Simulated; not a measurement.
TiSb: single-point calculation

TiSb (8 atoms in the cell), computed with DFT PBE, scalar-relativistic, plane waves, PAW, no spin polarisation.

The structure derives from an entry of the Crystallography Open Database. Figures and captions count atoms from 1; the log counts them from 0 in places.

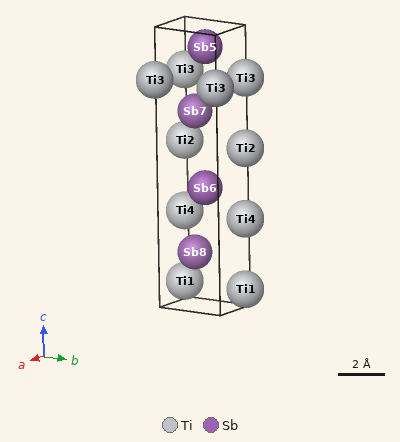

The structure as given in the input (spheres-only view of the cell of the calculation, set on other vectors, seen slightly off an axis; atoms are numbered from 1 in the order of the input).

**The input**
```yaml
crystal:
  lattice:
    - [-4.0549080183, 0.0, 0.0]
    - [-2.0274540091, -3.5116533539, 0.0]
    - [-0.3379090015, -0.585275559, 12.47052101]
  atoms:
    - { symbol: Ti, position: [1.0, 0.84375, 0.9375] }
    - { symbol: Ti, position: [1.0, 0.9270833333, 0.4375] }
    - { symbol: Ti, position: [1.0, 0.96875, 0.1875] }
    - { symbol: Ti, position: [1.0, 0.8854166667, 0.6875] }
    - { symbol: Sb, position: [0.3333333333, 0.3229166667, 0.0625] }
    - { symbol: Sb, position: [0.3333333333, 0.2395833333, 0.5625] }
    - { symbol: Sb, position: [0.6666666667, 0.6145833333, 0.3125] }
    - { symbol: Sb, position: [0.6666666667, 0.53125, 0.8125] }
basis:
  ecutwfc: 520.0
kpoints:
  mp_grid: { grid: [11, 11, 3] }
hamiltonian:
  xc: pbe
  pseudopotentials: { kind: paw }
scf:
  occupations: { method: gaussian, width: 0.15 }
output:
  forces: true
  stress: true
  eigenvalues: true
```

Launched with:
```bash
dft run input.yaml --threads 4 --pin off --max-ram 8192MiB --backend cpu --events-out ev --progress --plain --runs-dir out
```

**What the program printed**
```
Engine: dft, aarch64-unknown-linux-gnu
Pseudopotentials: kind: paw
Pseudopotential: Ti, paw, valence charge 12, recommended cutoff 420 eV (normal), Ti.paw
Pseudopotential: Sb, paw, valence charge 15, recommended cutoff 420 eV (normal), Sb.paw
Functional definition: PBE
  parameter kappa = 0.804
  parameter beta = 0.06672455060314922
  exchange = pbe_x(kappa = kappa, mu = beta*pi^2/3)
  correlation = pbe_c(beta = beta)
Crystal: 8 atoms, lattice volume = 177.573 Å³
Basis set: ecut = 520 eV, 4773 PW (Γ), exchange–correlation on 64×64×192 points (8 copies of the dense FFT grid, shifted against one another)
Bands: 65, of which v1, the nominal top of the filled ones, is band 54 counted from 1 (53 counted from 0)
Symmetry: 1 space group operations
Space group: P1 (ITA 1), of the structure as read, at distance tolerance 5.6e-5 Å
k-points: 182 of 363 (time reversal used)
Non-local potential: Ti, projectors of the file, l = 0: 3, l = 1: 2, l = 2: 3, l = 3: 1
Non-local potential: Sb, projectors of the file, l = 0: 2, l = 1: 2, l = 2: 2, l = 3: 2
PAW form: soft (Blöchl's): semilocal exchange-correlation on the pseudo side does not see the compensation charge
PAW one-centre angular grid: Ti, 590 points (default); XC on 64 Gauss nodes
PAW one-centre angular grid: Sb, 590 points (default); XC on 64 Gauss nodes
Initial density: superposition of atomic densities (neutral atoms: chi_scale 0, normalization atom), corrected by the library's trained network
Initial wavefunctions: pseudopotential atomic-orbital guess
Functional: x = pbe(κ = 0.804, μ = 0.2195149727645171), c = pbe(β = 0.06672455060314922)
SCF iter   1: F=—  HF=-35939.383280 eV  |F-HF|=—  |Δ(HF+E_count)|=         —  Δρ=2.72e-3  dr2=2.24e-2  ethr=1.77e-3  ⟨swp⟩=6.0  Hψ=47979  notcnv=0
preconditioner: auto → Kerker (q_TF=auto, 2.511 Å⁻¹)  [metal: Δε(μ)=0.003 eV  Ē_g=4.947 eV  σ=0.150 eV  W_gap=0.01  n_scr=50 (ndim 8)  ℏωp=16.7 eV  f_vac=0.000  D(μ)=7.58/eV (n_scr^D=64)]
SCF iter   2: F=—  HF=-35939.383022 eV  |F-HF|=—  |Δ(HF+E_count)|=   2.58e-4  Δρ=1.35e-3  dr2=6.17e-3  ethr=2.07e-5  ⟨swp⟩=2.0  Hψ=14449  notcnv=0
SCF iter   3: F=—  HF=-35939.383272 eV  |F-HF|=—  |Δ(HF+E_count)|=   2.50e-4  Δρ=3.19e-4  dr2=4.28e-4  ethr=5.71e-6  ⟨swp⟩=1.7  Hψ=11940  notcnv=0
SCF iter   4: F=—  HF=-35939.383263 eV  |F-HF|=—  |Δ(HF+E_count)|=   9.04e-6  Δρ=1.04e-4  dr2=5.63e-5  ethr=3.96e-7  ⟨swp⟩=2.0  Hψ=14641  notcnv=0
SCF iter   5: F=—  HF=-35939.383352 eV  |F-HF|=—  |Δ(HF+E_count)|=   8.94e-5  Δρ=3.69e-5  dr2=9.71e-6  ethr=5.22e-8  ⟨swp⟩=2.0  Hψ=14070  notcnv=0
SCF iter   6: F=—  HF=-35939.383352 eV  |F-HF|=—  |Δ(HF+E_count)|=   4.60e-7  Δρ=1.45e-5  dr2=1.29e-6  ethr=8.99e-9  ⟨swp⟩=2.0  Hψ=13856  notcnv=0
SCF iter   7: F=—  HF=-35939.383352 eV  |F-HF|=—  |Δ(HF+E_count)|=   2.57e-8  Δρ=6.11e-6  dr2=1.53e-7  ethr=1.20e-9  ⟨swp⟩=2.0  Hψ=14227  notcnv=0
SCF iter   8: F=-35939.383352 eV  HF=-35939.383352 eV  |F-HF|=5.88e-9  |Δ(HF+E_count)|=   6.48e-9  Δρ=2.05e-6  dr2=1.65e-8  ethr=9.26e-11  ⟨swp⟩=9.9  Hψ=43439  notcnv=0
SCF 1 converged in 8 iterations: F = -35939.383352 eV  dr2 = 1.65e-8
  greatest PAW one-centre occupation: 0.999 electrons in one spin orbital (limit 2), on the Ti atom at site 1 (counted from 0), in its partial waves of l = 0
```

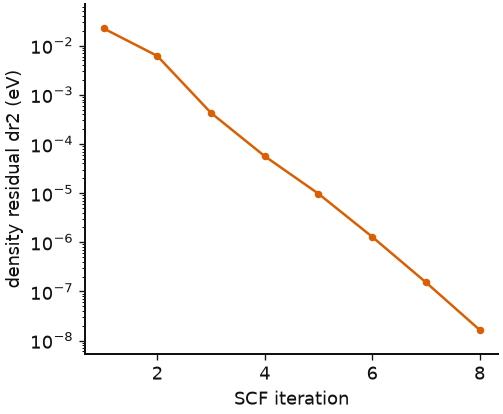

Convergence of the self-consistent field: density residual dr2 against the SCF iteration. The residual falls at every step.

```
SCF converged after 8 iterations
Free energy (F): -35939.383352 eV
Harris-Foulkes:  -35939.383352 eV  (|F-HF|=5.88e-9)
Internal energy: -35939.297610 eV  (E = F + TS)
E sigma→0 (E₀):  -35939.340481 eV
Entropy (-TS):   -0.085742 eV (-10.718 meV/atom)
Fermi energy:    12.235281 eV
--- Per-component energies (eV) ---
  E_band       = -1236.477342
  E_kinetic    = 1924.246307
  E_local      = -9531.137631  (includes V_loc(G=0)·N_el)
  E_nonlocal   = 1492.515919
  E_hartree    = 4216.363921
  E_xc         = -946.013775
  E_vxc        = -876.589288  (∫ρ·V_xc dr)
  E_paw        = -22501.854171  (= ΣΔE_a)
  E_vpaw       = -2678.241859  (= ΣTr[D̂ρ^β])
  E_aug_tail   = 0.000229  (compensation charges beyond the density's cutoff)
  E_ewald      = -10593.418408
  E_smearing   = -0.085742  (= −TS)
  E_closure    = 0.000000  (closes the sum)
  Σ components = -35939.383352   (vs F -35939.383352, Δ=0.00e0)
--- Forces (eV/Å), atoms counted from 1 ---
  atom   1  Ti     0.17024260    -3.40690037    -2.21141406
  atom   2  Ti    -0.01114928    -0.01463792     0.00339619
  atom   3  Ti     0.22991890     0.19399705     0.13265850
  atom   4  Ti    -0.02372379     0.01957330    -0.12012861
  atom   5  Sb    -0.24348393     3.41122350     2.21758006
  atom   6  Sb    -0.00384661    -0.01054634    -0.00253177
  atom   7  Sb     0.00043511     0.03637144     0.03134176
  atom   8  Sb    -0.11840447    -0.22908329    -0.05089710
  max |Σ_I F_I| component: 1.15e-5 eV/Å
--- Stress (GPa, compression-positive) ---
       -0.635828      -1.213049       0.430131
       -1.213049       3.903232       5.638133
        0.430131       5.638133       3.946866
  P = ⅓ Tr σ = 2.4048 GPa (24.048 kbar)
--- Band table (eV; the first three rows and the last of 182) ---
  k-point 0: bands = ["-45.1455", "-45.1303", "-45.1270", "-45.0613", "-21.5016", "-21.4973", "-21.4866", "-21.4848", "-21.4778", "-21.4729", "-21.4716", "-21.4206", "-21.3510", "-21.2649", "-21.2518", "-21.1651", "-16.4996", "-16.4926", "-16.4828", "-16.4671", "-16.4647", "-16.4295", "-16.4283", "-16.4214", "-16.4200", "-16.4121", "-16.4111", "-16.4029", "-16.4005", "-16.3985", "-16.3926", "-16.3922", "-16.3883", "-16.3880", "-16.3848", "-16.3847", "0.9075", "1.7593", "1.7950", "3.2652", "6.8512", "9.4757", "9.5059", "9.7075", "9.7947", "10.3975", "10.4506", "10.5222", "10.6608", "11.1678", "11.9037", "11.9945", "12.0901", "12.1925", "12.3096", "12.3945", "12.5160", "12.5400", "13.0657", "13.1048", "13.3271", "13.3732", "13.6806", "13.8154", "14.0185"]
  k-point 1: bands = ["-45.1455", "-45.1306", "-45.1268", "-45.0613", "-21.5015", "-21.4971", "-21.4881", "-21.4834", "-21.4778", "-21.4731", "-21.4714", "-21.4206", "-21.3405", "-21.3023", "-21.2133", "-21.1767", "-16.4996", "-16.4926", "-16.4828", "-16.4671", "-16.4647", "-16.4300", "-16.4288", "-16.4206", "-16.4189", "-16.4125", "-16.4116", "-16.4029", "-16.4005", "-16.3985", "-16.3926", "-16.3923", "-16.3881", "-16.3879", "-16.3849", "-16.3848", "1.0071", "1.3072", "2.3744", "2.9738", "7.2909", "8.3146", "9.7401", "9.8285", "10.0202", "10.1289", "10.5911", "11.0081", "11.0743", "11.1659", "11.6149", "11.7420", "12.0553", "12.0795", "12.2262", "12.2922", "12.6724", "12.7467", "12.9927", "13.1062", "13.2247", "13.5053", "13.7583", "14.0714", "14.2631"]
  k-point 2: bands = ["-45.1455", "-45.1302", "-45.1269", "-45.0612", "-21.5021", "-21.4983", "-21.4877", "-21.4856", "-21.4786", "-21.4735", "-21.4721", "-21.4209", "-21.3508", "-21.2649", "-21.2518", "-21.1654", "-16.4997", "-16.4923", "-16.4824", "-16.4673", "-16.4641", "-16.4290", "-16.4277", "-16.4213", "-16.4199", "-16.4130", "-16.4119", "-16.4025", "-16.4003", "-16.3985", "-16.3916", "-16.3913", "-16.3879", "-16.3876", "-16.3852", "-16.3843", "0.9995", "1.8119", "1.8896", "3.2751", "6.9639", "9.3288", "9.4135", "9.6257", "9.7756", "10.2902", "10.4509", "10.4880", "10.6569", "11.0105", "11.5847", "11.7498", "11.8385", "12.2189", "12.3129", "12.4101", "12.4797", "12.5569", "13.0253", "13.1653", "13.4029", "13.4966", "13.6162", "13.8419", "14.4214"]
  k-point 181: bands = ["-45.1445", "-45.1296", "-45.1259", "-45.0603", "-21.5142", "-21.5038", "-21.4976", "-21.4909", "-21.4883", "-21.4823", "-21.4784", "-21.4328", "-21.3383", "-21.3008", "-21.2150", "-21.1795", "-16.5020", "-16.4934", "-16.4788", "-16.4632", "-16.4621", "-16.4296", "-16.4223", "-16.4204", "-16.4195", "-16.4171", "-16.4149", "-16.4015", "-16.3974", "-16.3954", "-16.3865", "-16.3856", "-16.3846", "-16.3811", "-16.3807", "-16.3792", "2.8539", "2.9571", "3.0354", "3.0526", "7.2035", "7.2351", "7.7886", "8.4632", "9.4098", "9.6706", "9.8168", "9.9213", "10.0118", "10.1246", "10.2122", "10.4929", "11.5770", "11.9745", "12.5854", "12.7615", "12.9042", "12.9549", "12.9986", "13.0513", "13.1379", "13.1719", "13.3306", "13.4402", "13.4816"]
```

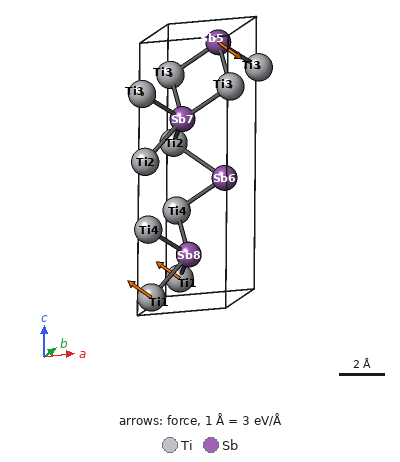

Forces on the atoms as orange arrows (ball-and-stick view of the cell of the calculation, set on other vectors, seen slightly off an axis; atoms are numbered from 1 in the order of the input); the smallest are left out. The largest act on Sb5 (4.08 eV/Å); Ti1 (4.07 eV/Å). The geometry is not a stationary point of this energy.

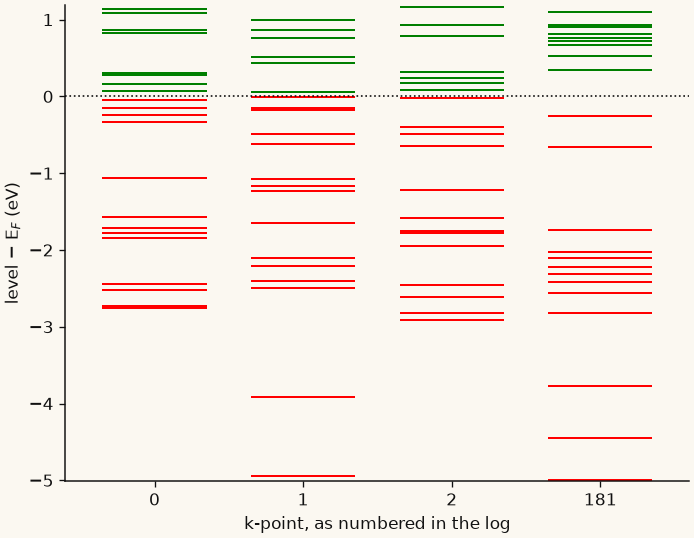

Kohn–Sham levels near the Fermi level (dotted) at the few k-points that the log prints; levels within 0.02 eV of each other stand side by side. The system is metallic on the full mesh.

**Results in brief**

| quantity | value |
| --- | --- |
| outcome | converged |
| space group (tolerance 0.01 Å) | P1 (1) |
| electrons treated | 108 |
| free energy | −35939.3834 eV |
| Fermi energy | 12.235 eV |
| gap on the k-point mesh | none (metallic) |
| pressure | 2.40 GPa |
| largest force (length of the vector) | 4.076 eV/Å |
| hardware | 4 threads of Arm Neoverse N1, 98 GiB of memory available, shared host |
| wall time | 1.8 min (CPU time 7.3 min) |
| peak memory | 2 GiB |
